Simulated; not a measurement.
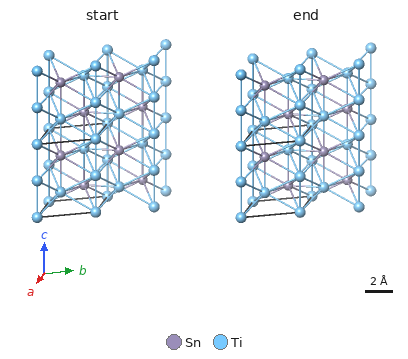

The structure of crystalline Ti2Sn (set up in P6_3/mmc) before (left) and after (right) a relaxation, at one scale.

The picture is a ball-and-stick view of the cell of the calculation, repeated 1 × 2 × 2 with one cell outlined, seen slightly off an axis.

The run lets cell and atoms move.

Computed with Kohn-Sham DFT of a periodic cell, PBEsol, built-in PAW.

Input file:
```yaml
crystal:
  lattice:
    - [4.653, 0.0, 0.0]
    - [-2.3265, 4.0296162038, 0.0]
    - [0.0, 0.0, 5.7]
  atoms:
    - { symbol: Sn, position: [0.6666666667, 0.3333333333, 0.75] }
    - { symbol: Sn, position: [0.3333333333, 0.6666666667, 0.25] }
    - { symbol: Ti, position: [0.0, 0.0, 0.5] }
    - { symbol: Ti, position: [0.0, 0.0, 0.0] }
    - { symbol: Ti, position: [0.6666666667, 0.3333333333, 0.25] }
    - { symbol: Ti, position: [0.3333333333, 0.6666666667, 0.75] }
hamiltonian:
  xc: pbesol
  pseudopotentials: { kind: paw }
kpoints:
  mp_grid: { grid: [7, 7, 5] }
scf:
  occupations: { method: fermi_dirac, width: 0.05 }
output:
  forces: true
  stress: true
  eigenvalues: true
relax:
  f_tol: 0.01
  max_steps: 40
  cell: { stress_tol: 0.05 }
```

Command:
```bash
dft run input.yaml --threads 2 --pin off --max-ram 5632MiB --backend cpu --events-out ev --progress --plain --runs-dir out
```

> Summarise the run.

After 2 accepted moves (4 points after the start) the energy has fallen by 9.0 meV per atom. All forces vanish by symmetry, so only the cell relaxes. Pressure: −0.50 GPa at the start and 0.03 GPa at the end. The line search rejected the trial step at point 1 of the run, counted from 0. At 1 point the geometry stayed and the basis and grid were re-selected for the new cell (energy shift of less than 0.05 meV per atom at most each time). The atoms keep their places relative to the cell (all moves are under 0.005 Å). The drawn cell changes as follows: a = b 4.653 → 4.693 Å (+0.9 %), c 5.700 → 5.564 Å (−2.4 %); the volume changes by −0.7 %. Some distances before and after: Ti–Ti 2.850 → 2.782 Å, Sn–Ti 2.850 → 2.782 Å, Sn–Ti 2.686 → 2.710 Å, Sn–Ti 3.041 → 3.046 Å. The space group stays P6_3/mmc (No. 194).
